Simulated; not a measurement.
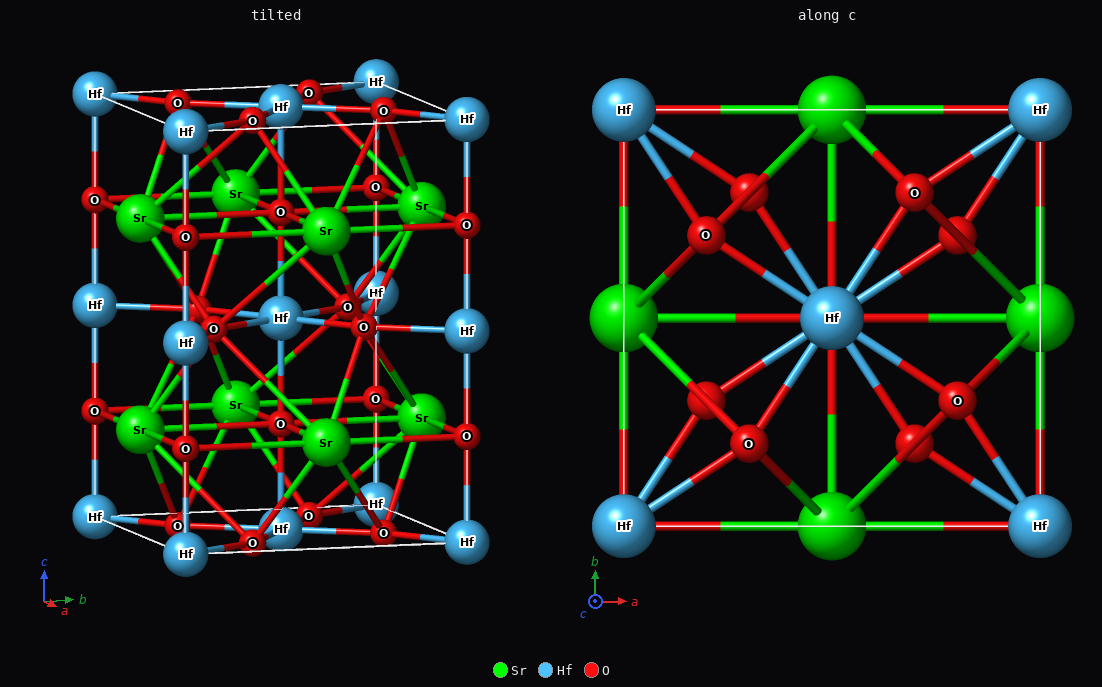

Crystal structure, ball-and-stick style, seen slightly off an axis and along the c axis. Thin lines show the conventional unit cell, with boundary atoms drawn in all their periodic places.

The lattice constants are a = 5.73 Å, b = 5.73 Å, c = 8.27 Å, α = 90.00°, β = 90.00°, γ = 90.00°.

The bonds drawn are Hf–O up to 2.61 Å, O–Sr up to 3.30 Å (cut-off distances).

> Which compound is drawn?

SrHfO3. The cell holds 4 Sr, 4 Hf, 12 O, counting shared atoms by their share.

> What kind of lattice is this?

Body-centred tetragonal.

> What are the neighbours of Hf?

Each Hf has six O in an octahedral arrangement at about 2.1 Å.

It goes back to a structure listed in the Materials Project. Earlier steps of the study may have refined or changed the cell and positions. It was the input of a calculation with the program.

At this level of theory the cell isn't at rest (compressed, at 6 GPa), so its distances can differ from those at equilibrium, the more so the softer the solid.

Timing: the PBE single point behind this (10 atoms in its input) took 4.4 s (wall time) on 2 threads of Arm Neoverse V1, with a peak memory of 0.48 GiB. The host was shared, so the time is rough. The program was a development build.
